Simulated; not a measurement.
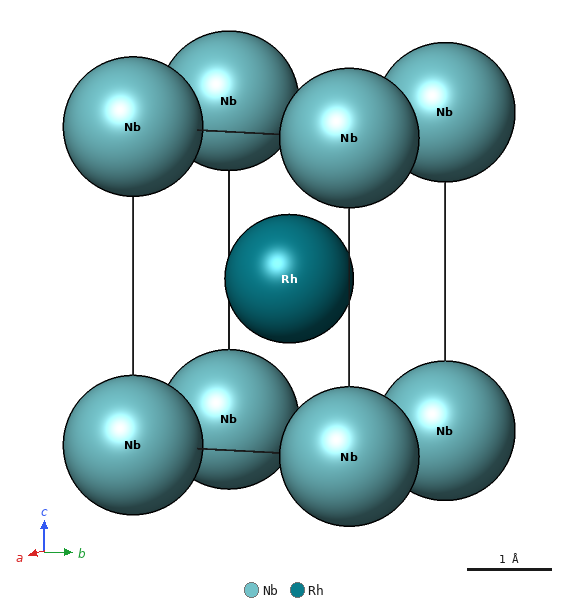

Spheres-only representation of a periodic structure, projected slightly off an axis. One conventional unit cell is outlined, and atoms on its boundary appear in each equivalent place. Cell: a = 2.83 Å, b = 2.83 Å, c = 3.83 Å, α = 90.00°, β = 90.00°, γ = 90.00°.

The starting point was a structure as deposited in the Crystallography Open Database. Earlier steps of the study, as a rule a relaxation of our own, may have changed the cell and positions, so they can lie some per cent off the listed ones. A calculation with the program used it as input.

Question: Give a description of the structure.

Answer: The formula is NbRh. The atoms follow space group P4/mmm (No. 123); the Bravais lattice is primitive tetragonal. The prototype is CuAu (L1₀) type. In the cell are 1 Nb, 1 Rh, which makes 1 formula unit. Nb bonds to eight Rh and four Nb in a cuboctahedral arrangement (about 2.8 Å to Rh, 2.8 Å to Nb). Each Rh is bonded to eight Nb and four Rh in a cuboctahedral arrangement (about 2.8 Å to Nb, 2.8 Å to Rh).

Calculation details: DFT PBEsol, scalar-relativistic, plane waves, PAW; a kinetic-energy cutoff of 420 eV, a 14×14×12 k-point grid, Gaussian smearing of 0.1 eV, no spin polarisation.

Question: Classify it as metallic or gapped, with the value.

Answer: No gap: in this calculation bands cross the Fermi level.

Question: Give the Bader charge of each element.

Answer: Nb +0.95 e; Rh -0.95 e.

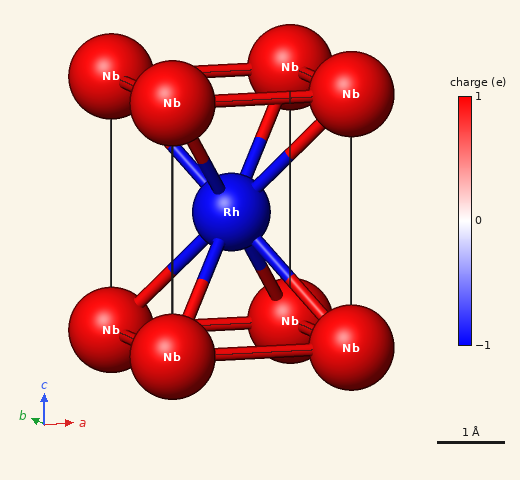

The atoms coloured by those charges. The run's cell of 2 atoms is drawn.

Question: Is the geometry at rest?

Answer: Yes. All forces vanish to within 0.01 eV/Å. The pressure is 0.0 GPa, close to zero.

Timing: the PBEsol single point behind this (2 atoms in its input) took 34 s of wall time on one thread of Arm Neoverse V1, with a peak memory of 0.5 GiB. The command was `dft run input.yaml --threads 1 --pin off --max-ram 2560MiB --backend cpu --events-out ev --progress --plain --runs-dir out`. The host was shared, so the time is rough. The program was a development build.
